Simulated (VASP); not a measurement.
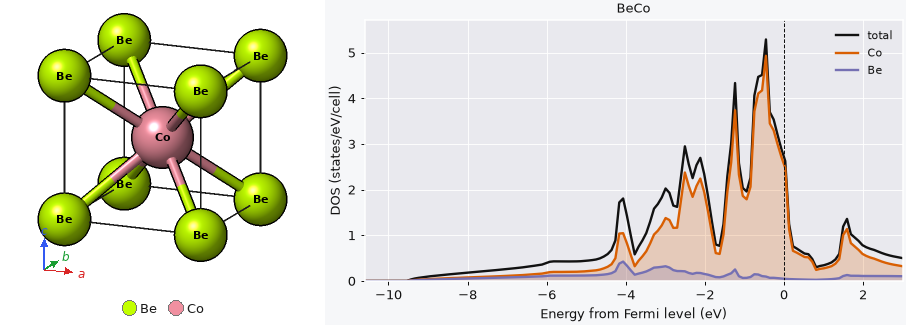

Density of states, beside the structure. Energies are counted from the Fermi level. The partial curves are projected inside the PAW spheres; the rest of the total lies in parts that aren't drawn and between the spheres.

Structure: CsCl-type BeCo, space group Pm-3m (No. 221), 2 atoms in the cell; cubic a = 2.588 Å.

VASP 6.6.1; PBE, VASP PAW PBE potentials, release 64 (Be, Co), no spin polarisation, no spin-orbit coupling, 13×13×13 k mesh in the self-consistent step, 520 eV cutoff, Fermi-Dirac smearing of 0.1 eV.

Question: Metal or insulator, and how many states lie at the Fermi level?

Answer: It is a metal. The density of states is about 2.6 per eV and cell at the Fermi level (mean within 0.1 eV) and changes fast nearby: within 0.3 eV it runs from 0.72 to 3.6 per eV and cell.

The density of states was taken on a 20×20×20 mesh with the tetrahedron method. The cell was derived from a database entry in an earlier step, so it needn't be the measured one.

Cost: the VASP run behind this (2 atoms in its input) took 21 s of wall time on one MPI rank of Intel Xeon 6975P-C (Granite Rapids). Command: `mpirun -np 1 vasp_std > vasp.out`. The host was shared with other jobs, which can slow a run.
